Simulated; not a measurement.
System: BH₆N.

```
CELL_PARAMETERS angstrom
5.19316 0.00000 0.00000
0.00000 4.73562 0.00000
0.00000 0.00000 5.14441
ATOMIC_POSITIONS crystal
B 0.00000 0.16216 0.99984
B 0.50000 0.83784 0.49984
H 0.00000 0.45029 0.33388
H 0.50000 0.54971 0.83388
H 0.16089 0.15237 0.39006
H 0.33911 0.84763 0.89006
H 0.83911 0.15237 0.39006
H 0.66089 0.84763 0.89006
H 0.00000 0.90214 0.98120
H 0.50000 0.09786 0.48120
H 0.19379 0.26012 0.89764
H 0.30621 0.73988 0.39764
H 0.80621 0.26012 0.89764
H 0.69379 0.73988 0.39764
N 0.00000 0.23617 0.29868
N 0.50000 0.76383 0.79868
```

Space group Pmn2₁.

Theory: DFT PBEsol, scalar-relativistic, plane waves, PAW.

What can the converged valence pseudo-density and electron localisation function tell about the bonding?

Answer. N–H (1.03 Å): ρ is about 2.9 e/Å³ halfway; the ELF climbs to about 1 towards the hydrogen, as it does in any bond to H (a covalent bond by its length).
B–H (1.24 Å): ρ at the midpoint is about 1.1 e/Å³; the ELF climbs to about 1 towards the hydrogen: an ordinary covalent bond to hydrogen.
B–N (1.58 Å): ρ at the midpoint is about 1.3 e/Å³; the ELF peaks at about 0.95 between the atoms, as expected for a shared but strongly polarised pair.

Does the calculation make it a metal, or give it a gap?

Answer. It is gapped, with a Kohn–Sham gap of 5.9 eV at the computed k-points, an upper bound to the gap of this method.

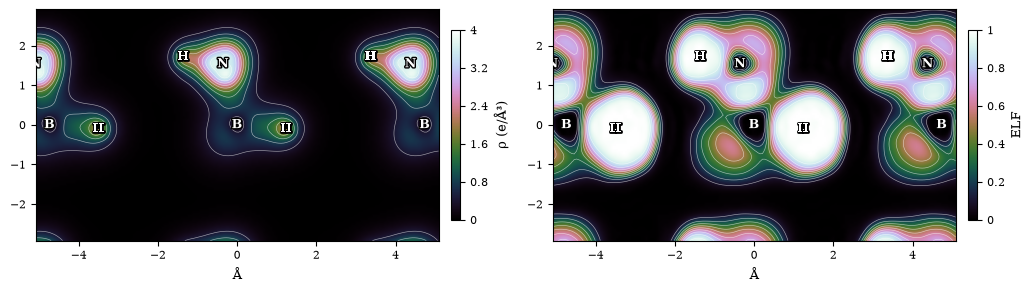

Computed valence pseudo-density and electron localisation function on the (100) plane of the conventional cell, in this order. 

The density is the valence pseudo-density of a PAW calculation; it isn't the true density close to the nuclei.

Timing: the PBEsol cell relaxation behind this (16 atoms in its input) took 26 s of wall time on 8 threads of Intel Xeon 6975P-C (Granite Rapids), with a peak memory of 0.7 GiB. Launch command: `dft run input.yaml --threads 8 --pin off --max-ram 22528MiB --backend cpu --events-out ev --progress --plain --runs-dir out`. The host was shared, so the time is rough. The program was a development build.
